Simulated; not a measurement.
System: rocksalt RbBr, space group Fm-3m (No. 225), 2 atoms in the primitive cell, in a cell relaxed beforehand; cubic a = 6.850 Å. Here the cell is stretched along z by ±0.5 %, with x and y held, and the atoms are carried along without relaxing. Level of theory: PBEsol, all-electron LAPW, spin-orbit coupling, no magnetisation, 6×6×6 k mesh, fixed occupations.

Unstrained, the conduction levels that are followed lie 4.06 eV (Γ) and 5.34 eV (X) above the valence top at Γ.

### How will the band edges respond?

For each 1 % of strain: −22 meV at Γ, +20 meV at X [001] and +10 meV at X [100]/[010]. For the X levels E[001] − E[100] = Ξu (εzz − εxx), and the splitting is +10 meV for 1 %, so Ξu = 1.0 eV. The fourfold valence top splits at 9 meV for each 1 % of strain, into two pairs, which gives |b| = 0.43 eV from a splitting of 2|b| (εzz − εxx).

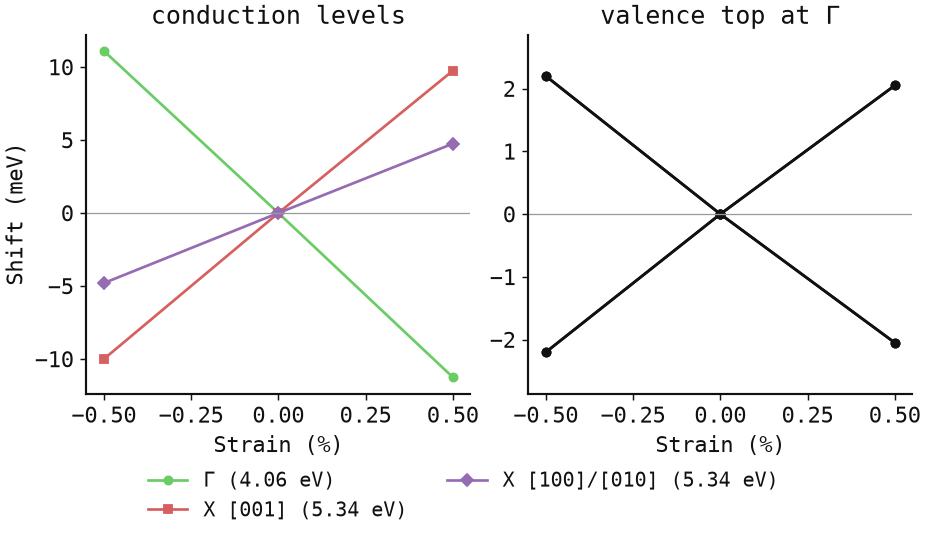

Shifts of the lowest conduction level at the points named, against the centre of the valence top at Γ (unstrained energies in the legend), and the splitting of that top about its centre. Directions are on the cubic axes.

LDA, GGA and most meta-GGA functionals understate gaps.

Timing: 3 timed runs behind this (inputs of 2 atoms) needed 36 to 64 s of wall time each, on one thread of Arm Neoverse V2. Launch command: `dft run input.yaml --threads 1 --pin off --max-ram 3072MiB --backend cpu --events-out ev --progress --plain --runs-dir out`. The hosts were shared, so the times are rough. The program was a development build.
